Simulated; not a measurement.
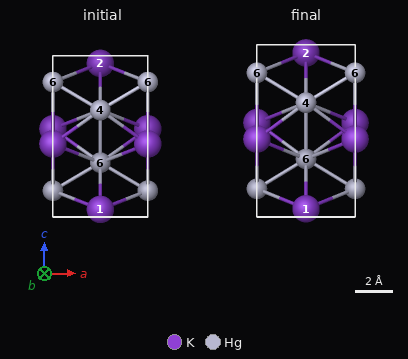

The structure of crystalline KHg2 (built on the database_74 type) before (left) and after (right) a relaxation, at one scale.

The picture is a ball-and-stick view of the conventional cell (2 times the calculation's cell), seen along the b axis. Lengths and directions refer to the drawn axes.

Case: structure reported for this formula (Imma, No. 74).

Method: DFT PBE, scalar-relativistic, plane waves, PAW. Settings: plane-wave cutoff 420 eV; k-point mesh 10 × 10 × 10; occupations gaussian; smearing width 0.1 eV; no spin polarisation; cell and atoms relaxed; force threshold 0.01 eV/Å; at most 80 steps.

What changed between the two?

Answer. The energy falls by 22.4 meV per atom in 4 accepted moves (5 points after the start). Largest force component: 0.1 eV/Å at the start, 0.0041 eV/Å at the end. The pressure goes from 2.09 to −0.01 GPa. At 1 point the geometry stayed and the basis and grid were re-selected for the new cell (energy shift of 0.5 meV per atom at most each time). The largest moves relative to the cell, 0.049 Å, are those of Hg atoms. Largest moves by element: Hg 0.049 Å, K 0.007 Å. Cell: a 5.160 → 5.339 Å (+3.5 %), b 8.100 → 8.196 Å (+1.2 %), c 8.770 → 9.374 Å (+6.9 %). Volume +11.9 %. Some distances before and after: Hg–K 3.703 → 3.945 Å, Hg–Hg 3.020 → 3.188 Å, Hg–K 3.524 → 3.690 Å, Hg–Hg 3.078 → 3.212 Å. The space group stays Imma (No. 74). The run took 12 min on 1 thread of Intel(R) Xeon(R) Platinum 8259CL CPU @ 2.50GHz (Skylake/Cascade Lake), with other jobs on the host, peak memory 1.4 GiB.
